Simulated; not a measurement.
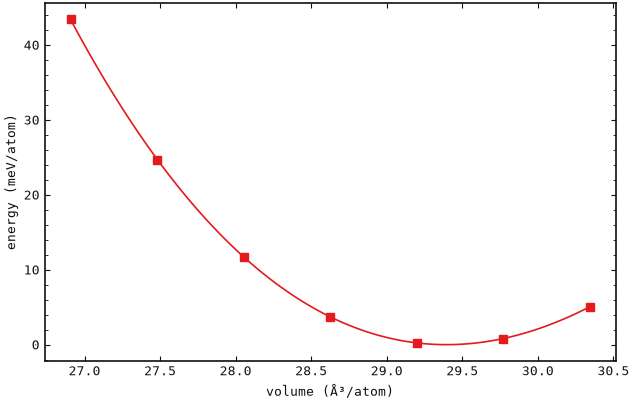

The plot gives the computed energy against volume for GaSb, space group F-43m (No. 216).

Starting cell:
```
Sb Ga
1.0
     0.00000    3.05900    3.05900
     3.05900    0.00000    3.05900
     3.05900    3.05900    0.00000
Sb Ga
1 1
Direct
  0.75000 0.75000 0.75000
  0.00000 0.00000 0.00000
```

How it was computed, with an electronic-structure code: plane-wave DFT, no spin polarisation; energies at scaled volumes of the given cell, shape and fractions fixed, counted from the fit's minimum, third-order Birch-Murnaghan fit. Level: BHLYP.

k mesh 4×4×4; occupations Fermi–Dirac; smearing width 0.05 eV; potentials built-in PAW; wave cutoff 420 eV; density cutoff 1680 eV.

From this curve and the settings, what does the calculation give for the pressure at the same points?

The pressure falls from 6.07 GPa at volume 26.91 Å³/atom to −1.64 GPa at 30.34 Å³/atom, and changes sign near 29.41 Å³/atom.

| volume (Å³/atom) | pressure (GPa) |
| --- | --- |
| 26.91 | 6.07 |
| 27.48 | 4.41 |
| 28.05 | 2.93 |
| 28.62 | 1.59 |
| 29.20 | 0.40 |
| 29.77 | −0.68 |
| 30.34 | −1.64 |

Note: coarse k mesh; the functional was run on potentials made for another functional.

Run time: the BHLYP equation of state behind this (2 atoms in its input) took 98 s of wall time on 2 threads of Arm Neoverse V2. The host was shared, and the program was a development build.
